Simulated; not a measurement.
```xyz
8
Lattice="5.1519 0.0000 0.0059 0.0000 3.6379 0.0000 -1.1712 0.0000 8.9329" Properties=species:S:1:pos:R:3 pbc="T T T"
Zr    0.7002    2.7284    5.8492
Zr    3.2804    0.9095    3.0897
S     4.3038    2.7284    1.5095
S    -0.3231    0.9095    7.4294
S     0.7014    0.9095    3.9811
S     3.2792    2.7284    4.9577
S     1.7458    0.9095    7.4032
S     2.2348    2.7284    1.5357
```

Space group P2₁/m; a cell that goes back to a database of computed crystals (as listed there, or changed since), not necessarily the ambient phase; started from the database structure prototype, which need not be the ambient phase.

Method: DFT, PBE, plane waves, PAW.

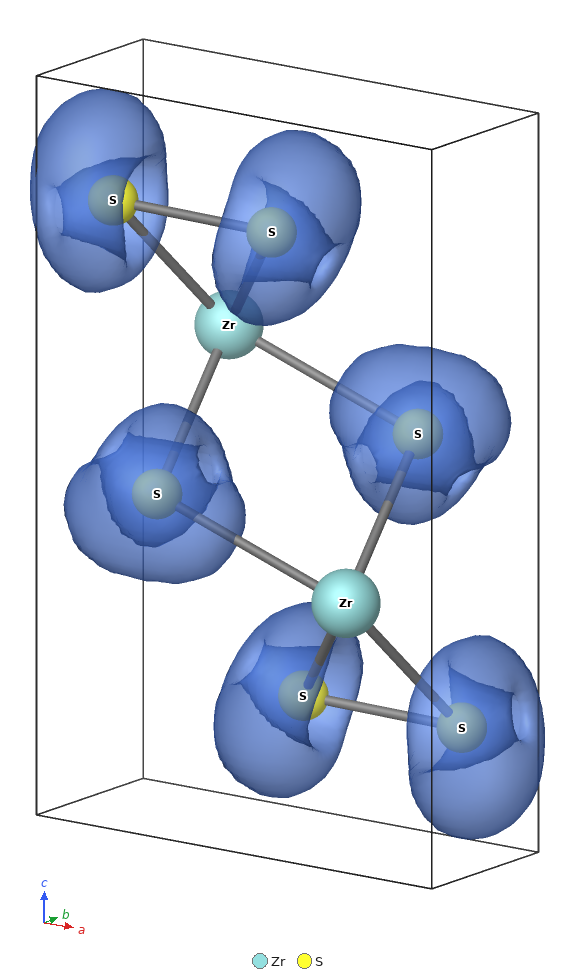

ZrS3. Isosurface of the ELF at 0.8 (blue), seen slightly off an axis. Core shells and regions of very low density are left out. Sticks mark near contacts.

Core electrons are frozen (PAW), and the valence fields are smoothed inside the atomic spheres.

Describe the localisation domains.

The surface consists of six regions wrapped around S (the valence shell of each), counted in one cell of 8 atoms. Any copies at cell faces, edges or corners count once.

Values along some short contacts:
S–S (2.07 Å): the ELF peaks at about 0.75 between the atoms: localised, covalent bonding. Zr–S (2.61 Å): the ELF peaks at about 0.90 in the valence shell of S, 0.8 Å from its nucleus, and is about 0.45 at the midpoint.

Time and hardware: the PBE band structure behind this (8 atoms in its input) needed 16 s of wall time on 2 threads of AMD EPYC 7R13 (Zen 3), with a peak memory of 0.84 GiB. Launch command: `dft run input.yaml --threads 2 --pin off --max-ram 29491MiB --backend cpu --events-out ev --progress --plain --runs-dir out`. The host was shared, and the program was a development build.
